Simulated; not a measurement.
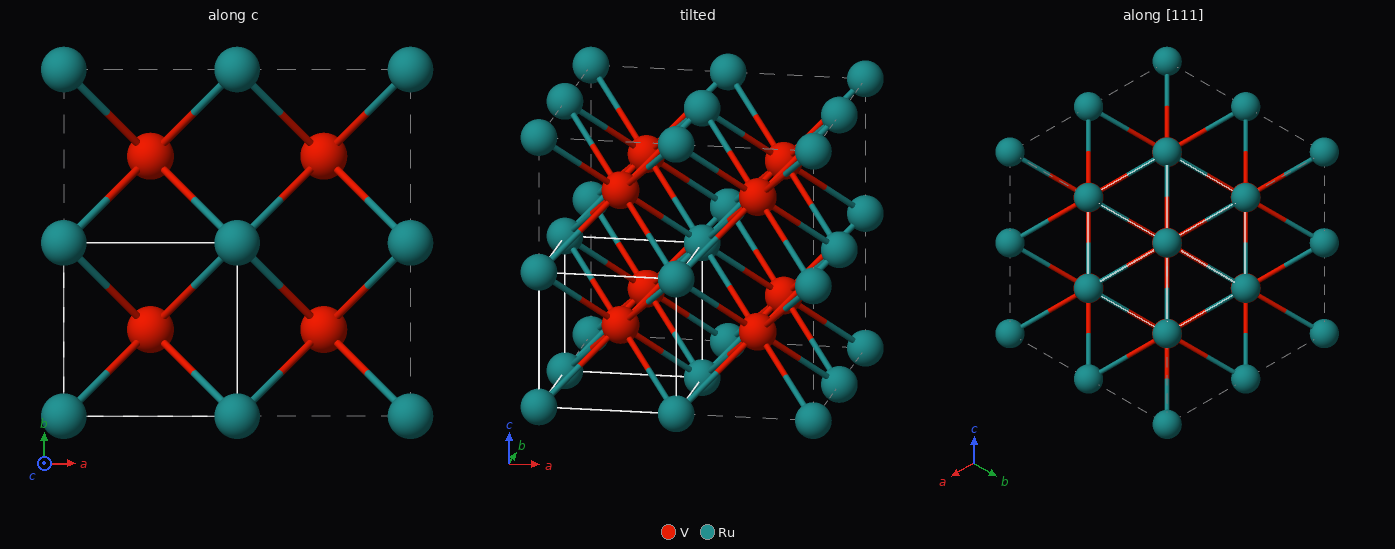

The image is a ball-and-stick drawing of a crystal, viewed along the c axis, slightly off an axis and along [111]. The structure is repeated 2×2×2 times; solid lines mark one conventional unit cell. Cell: a = 2.990 Å, b = 2.990 Å, c = 2.990 Å, α = 90.00°, β = 90.00°, γ = 90.00°.

- The stoichiometry is VRu.
- It is primitive cubic, space group Pm-3m (No. 221).
- The arrangement is known as caesium chloride (CsCl, B2) type.
- With Z = 1, the cell contains 1 V, 1 Ru.
- Each V has eight Ru in a cubic arrangement at about 2.6 Å. Ru is coordinated by eight V in a cubic arrangement at about 2.6 Å. Some metal-metal contacts may not be counted.
- The bonds build a three-dimensional framework.

The model was built from a structure based on an entry of the Crystallography Open Database. Earlier steps of the study may have refined or changed the cell and positions. The program was used for an electronic-structure calculation on it.

Run time: a run of the PBE single point behind this (2 atoms in its input) took 2 s (wall time) on 4 threads of AMD EPYC 7R43 (Zen 3), with a peak memory of 0.35 GiB. The host was shared, so the time is rough. The program was a development build.
